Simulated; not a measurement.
```
K Ni S
1.0
     3.82019    0.00000    0.00000
     0.00000    3.82019    0.00000
     0.00000    0.00000   12.56653
K Ni S
2 4 4
Cartesian
  0.0000 0.0000 0.0000
  1.9101 1.9101 6.2833
  0.0000 1.9101 3.1416
  1.9101 0.0000 9.4249
  1.9101 0.0000 3.1416
  0.0000 1.9101 9.4249
  0.0000 0.0000 4.3461
  1.9101 1.9101 10.6294
  1.9101 1.9101 1.9371
  0.0000 0.0000 8.2204
```

Space group I4/mmm; started from the database_139 prototype, which need not be the ambient phase; computed without spin polarisation.

Theory: DFT PBE, scalar-relativistic, plane waves, PAW.

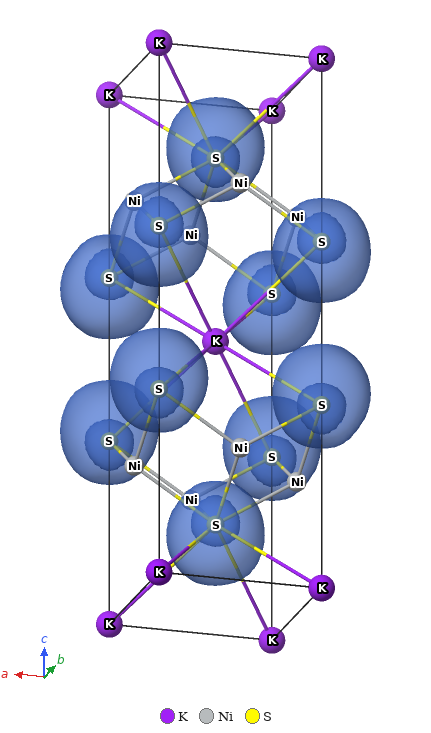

KNi2S2. Isosurface of the ELF at 0.7 (blue), seen at an oblique angle. Core shells and regions of very low density are left out. Sticks mark near contacts.

Core electrons are frozen (PAW), and the valence fields are smoothed inside the atomic spheres.

What do the ELF domains correspond to?

Answer. The surface consists of four regions wrapped around S (the valence shell of each), counted in one cell of 10 atoms. Regions shared between cells count once. Profiles from the grid: Ni–S (2.26 Å): the ELF peaks at about 0.80 in the valence shell of S, 0.8 Å from its nucleus, and is about 0.45 at the midpoint. K–S (3.32 Å): the ELF is about 0.05 at the midpoint; no shared electron pair shows on this line.

Metal or insulator at this level of theory?

Answer. It has no gap at the Fermi level in this calculation; for some compounds with open d or f shells that is a failure of the functional, or of the magnetic order tried, and not a property.

Timing: the PBE cell relaxation behind this (5 atoms in its input) needed 4.6 min on one thread of Arm Neoverse V1, with a peak memory of 0.8 GiB. Command: `dft run input.yaml --threads 1 --pin off --max-ram 2560MiB --backend cpu --events-out ev --progress --plain --runs-dir out`. The host was shared, so the time is rough. The program was a development build.
